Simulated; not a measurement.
# Fermi surface of Mo3Se4 in space group R-3

```
CELL_PARAMETERS angstrom
4.77250 2.75540 3.73667
-4.77250 2.75540 3.73667
0.00000 -5.51081 3.73667
ATOMIC_POSITIONS crystal
Mo 0.22300 0.41290 0.54610
Mo 0.54610 0.22300 0.41290
Mo 0.41290 0.54610 0.22300
Mo 0.77700 0.58710 0.45390
Mo 0.45390 0.77700 0.58710
Mo 0.58710 0.45390 0.77700
Se 0.37920 0.12740 0.74470
Se 0.74470 0.37920 0.12740
Se 0.12740 0.74470 0.37920
Se 0.62080 0.87260 0.25530
Se 0.25530 0.62080 0.87260
Se 0.87260 0.25530 0.62080
Se 0.21370 0.21370 0.21370
Se 0.78630 0.78630 0.78630
```

Computed with DFT PBE, scalar-relativistic, plane waves, PAW; levels and slopes on a dense k mesh at the converged density. No spin polarisation. k mesh for the levels: 12×12×12. Unrelaxed database geometry.

## 1. The sheets

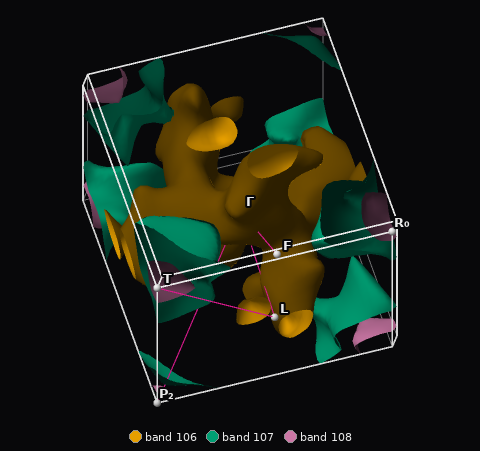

Fermi surface of this crystal. Each colour is one band. The brighter face of a sheet looks towards empty states.

**What does each sheet look like, and where are the electron and hole pockets?**

Three bands cross the Fermi level; this is a three-dimensional metal.

Band 106: one hole pocket in a ring or shell around Γ (12 % of the zone).
Band 107: one electron pocket centred at T (11 % of the zone).
Band 108: one electron pocket centred at T (1.1 % of the zone).
A pocket cut by a face of the zone is counted once with the part on the opposite face.
The shape of the surface of band 106 and band 107 changes its kind within 0.04 eV of this level, so small parts may appear, vanish, join or separate.

## 2. Cuts and bands

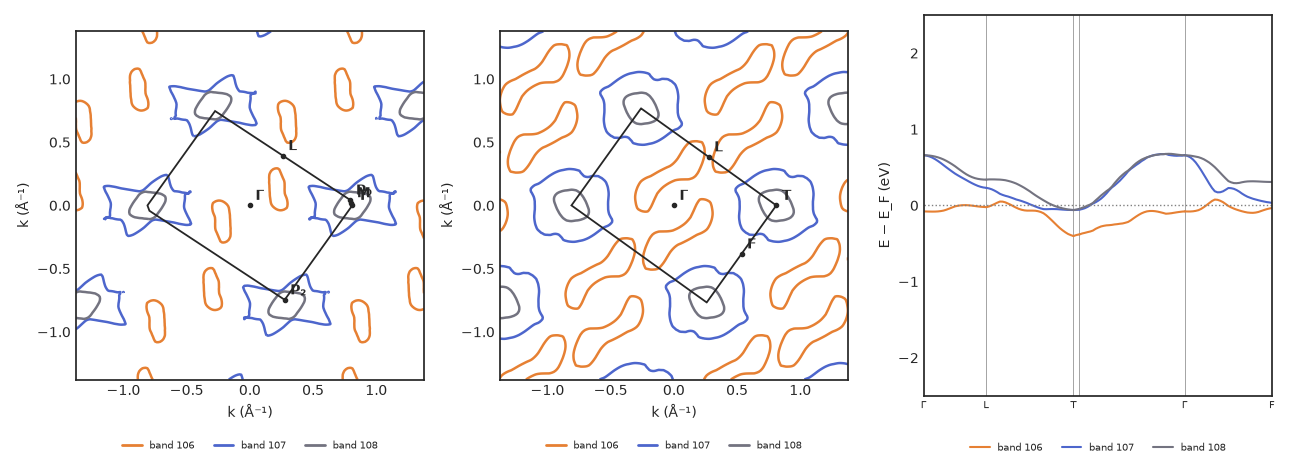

This crystal: cuts through the Fermi surface in the plane through Γ, T and M and the plane through Γ, T and L, and the bands that cross the Fermi level.

**Give each band's level at the labelled points, in eV from the Fermi level.**

| band | Γ | T | L | F |
| --- | --- | --- | --- | --- |
| band 106 | −0.08 | −0.40 | −0.02 | −0.03 |
| band 107 | +0.66 | −0.06 | +0.23 | +0.03 |
| band 108 | +0.66 | −0.06 | +0.34 | +0.31 |

Negative values are filled states.

## 3. Weight on the atoms

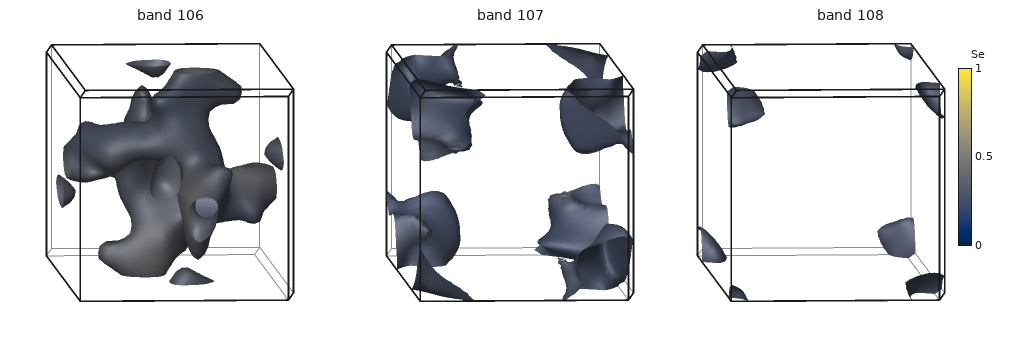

Fermi surface of this crystal, coloured by the weight of the states on Se (Voronoi cells).

**On which elements do the states at the Fermi level lie?**

Band 106: Mo (63 %) and Se (37 %). Band 107: Mo (70 %) and Se (30 %). Band 108: Mo (69 %) and Se (31 %).

Spin-orbit coupling is left out; with Mo and Se it can split, shift or remove sheets. Necks and pockets thinner than about two mesh steps aren't resolved, so separate pockets may in truth be joined.

Time for the whole run: 2.7 min on 4 threads of Intel(R) Xeon(R) Platinum 8259CL CPU @ 2.50GHz (Skylake/Cascade Lake), on a shared host, peak memory 4.2 GiB.
